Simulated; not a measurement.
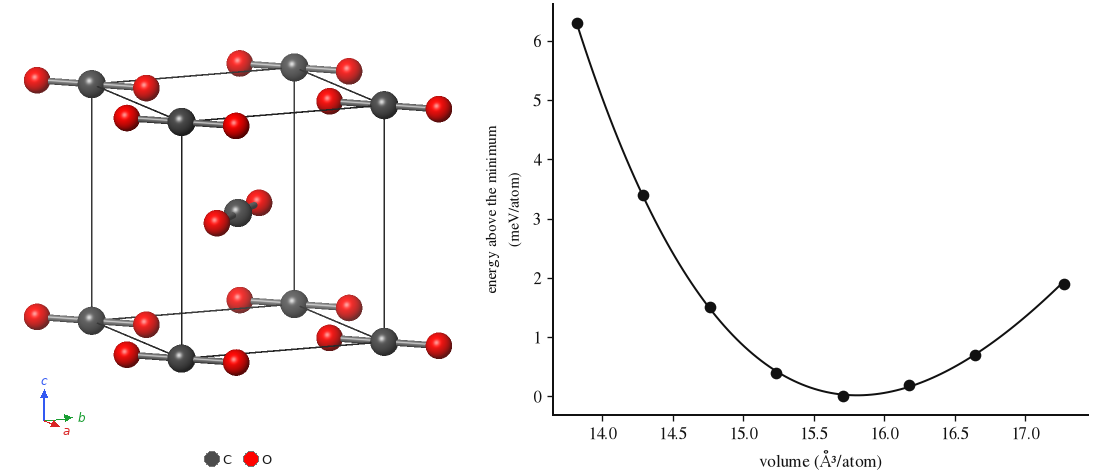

The picture above shows the energy above the minimum against volume for CO₂, space group P4_2/mnm (No. 136). The conventional cell is drawn beside the plot.

Structure:
```cif
data_structure
_symmetry_space_group_name_H-M 'P 1'
_symmetry_Int_Tables_number 1
_cell_length_a 4.4267
_cell_length_b 4.4267
_cell_length_c 4.8090
_cell_angle_alpha 90.000
_cell_angle_beta 90.000
_cell_angle_gamma 90.000
_cell_volume 94.23
loop_
_atom_site_label
_atom_site_type_symbol
_atom_site_fract_x
_atom_site_fract_y
_atom_site_fract_z
_atom_site_occupancy
C1 C 0.50000 0.50000 0.50000 1
C2 C 0.00000 0.00000 0.00000 1
O1 O 0.31325 0.68675 0.50000 1
O2 O 0.68675 0.31325 0.50000 1
O3 O 0.18675 0.18675 0.00000 1
O4 O 0.81325 0.81325 0.00000 1
```

Method: third-order Birch-Murnaghan fit to density functional energies at scaled volumes of the given relaxed cell, shape and atoms relaxed at each volume; energies count from the fitted minimum; plane waves with PAW datasets, Γ-centred k mesh. Level: PBE with D3(BJ), no spin polarisation.

- wave cutoff: 420 eV
- k mesh: 6×6×6
- occupations: Gaussian
- smearing width: 0.02 eV

From this curve and the settings, what does the calculation give for the pressure and gap on the k mesh at the same points?

The pressure falls from 1.21 GPa at volume 13.821 Å³/atom to −0.34 GPa at 17.276 Å³/atom, and changes sign near 15.81 Å³/atom. The gap on the k mesh stays open and runs from 6.631 eV at volume 13.821 Å³/atom to 6.539 eV at 17.276 Å³/atom.

```json
{"volume (Å³/atom)": "13.821", "pressure (GPa)": "1.21", "gap on the k mesh (eV)": "6.631"}
{"volume (Å³/atom)": "14.292", "pressure (GPa)": "0.82", "gap on the k mesh (eV)": "6.610"}
{"volume (Å³/atom)": "14.763", "pressure (GPa)": "0.49", "gap on the k mesh (eV)": "6.589"}
{"volume (Å³/atom)": "15.235", "pressure (GPa)": "0.24", "gap on the k mesh (eV)": "6.568"}
{"volume (Å³/atom)": "15.706", "pressure (GPa)": "0.03", "gap on the k mesh (eV)": "6.548"}
{"volume (Å³/atom)": "16.177", "pressure (GPa)": "-0.10", "gap on the k mesh (eV)": "6.546"}
{"volume (Å³/atom)": "16.648", "pressure (GPa)": "-0.22", "gap on the k mesh (eV)": "6.544"}
{"volume (Å³/atom)": "17.276", "pressure (GPa)": "-0.34", "gap on the k mesh (eV)": "6.539"}
```

Wall-clock times with 6 atoms in the input, where recorded: PBE+D3(BJ) cell relaxation, 4.1 s on 2 threads of Arm Neoverse V2; PBE+D3(BJ) fixed-volume relaxation (7 runs), 7.8 to 11 s each on one thread (processor not recorded). Each time covers all that its run computed. Some hosts were shared, so the times are rough. The program was a development build.
